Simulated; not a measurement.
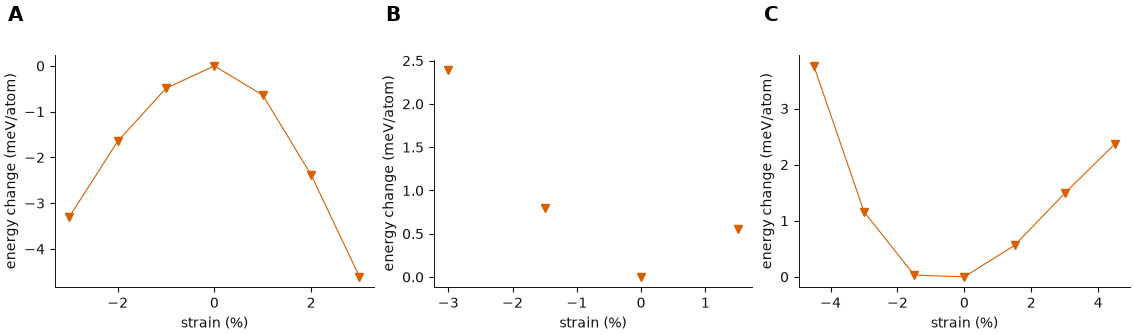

Each panel shows the energy change against strain for one of these solids: Pd, Im-3m (No. 229), 14.7 Å³/atom, strain kind uniaxial c; Ti₂Ag, I4/mmm (No. 139), 16.6 Å³/atom, strain kind uniaxial c; TiH₂, I4/mmm (No. 139), 7.0 Å³/atom, strain kind uniaxial c.

Method: energy, stress and cell of a relaxed crystal along a series of strains, atoms and what the cell freedom names relaxed within the symmetry; stress is positive in compression; plane waves with PAW datasets, Γ-centred k mesh; energies extrapolated to zero smearing. Level: PBEsol, no spin polarisation.

Match the panels to the solids.

Answer. A is Pd (energy change from −4.61 meV/atom to 0.00 meV/atom); B is Ti₂Ag (energy change from 0.00 meV/atom to 2.39 meV/atom); C is TiH₂ (energy change from 0.00 meV/atom to 3.76 meV/atom).

For Pd, limits of the calculation: given cell holds a small stress on this mesh; given cell is unstable to this strain.

For Ti₂Ag, limits of the calculation: given cell holds a small stress on this mesh.

For TiH₂, limits of the calculation: given cell holds a small stress on this mesh; stress is not monotonic along the series.

Wall-clock times with 2 to 6 atoms in the input: PBEsol single point (3 runs), 4.5 to 17 s each; PBEsol cell relaxation (15 runs), 47 s to 3.1 min each. They ran on one thread (processor not recorded). The times give a sense of scale, and aren't a controlled comparison. The program was a development build.
